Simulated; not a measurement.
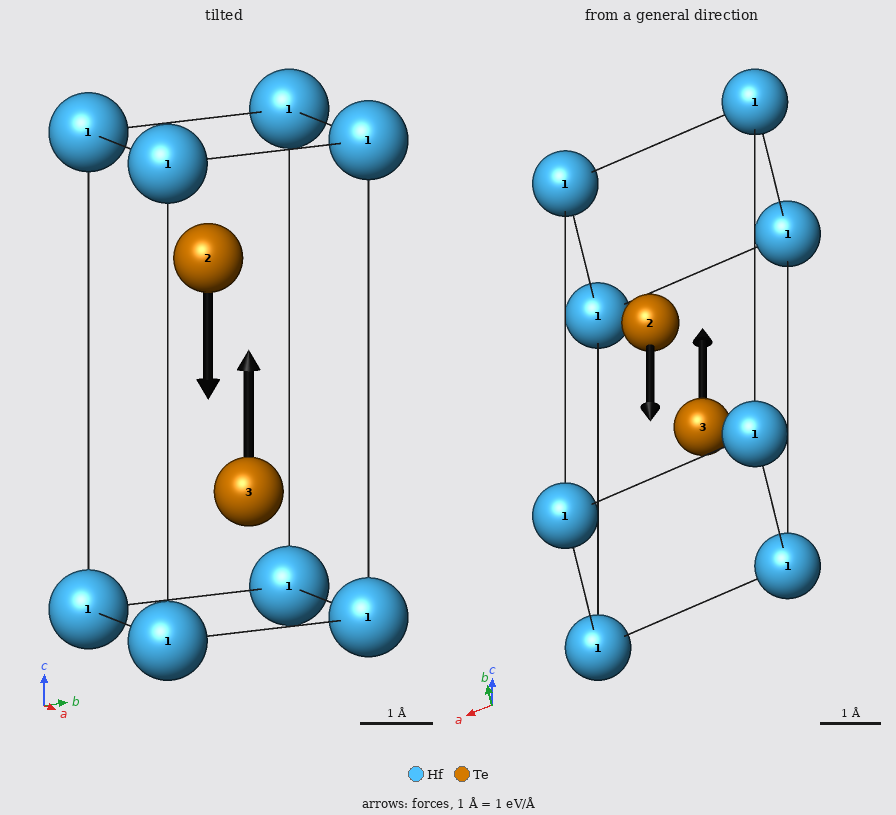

We look at a spheres-only model of the crystal slightly off an axis and from a general direction. The lines enclose the simulation cell; boundary atoms appear with their images. The arrows are the computed forces on the atoms.

System: HfTe₂. Setup: unnamed code, DFT PBE, scalar-relativistic, plane waves, PAW; an energy cutoff of 420 eV, a 12×12×6 mesh of k-points, Gaussian smearing of 0.1 eV, no spin polarisation.

Q: Is this an equilibrium geometry?

A: No. The atoms still feel forces of up to about 1.5 eV/Å, far above a usual threshold of 0.01 to 0.03 eV/Å.

Q: Where does the largest force act?

A: Te2 and Te3, about 1.5 eV/Å.

Provenance: a structure listed in the Materials Project, with elements exchanged, so it need not be a known form of the compound. The cell was then strained or its atoms displaced on purpose. It was run through an electronic-structure code as a DFT input.

The PBE single point behind this (3 atoms in its input) took 29 s of wall time on one thread (processor not recorded). The command was `dft run input.yaml --threads 1 --pin off --max-ram 1331MiB --backend cpu --events-out ev --progress --plain --runs-dir out`. The program was a development build.
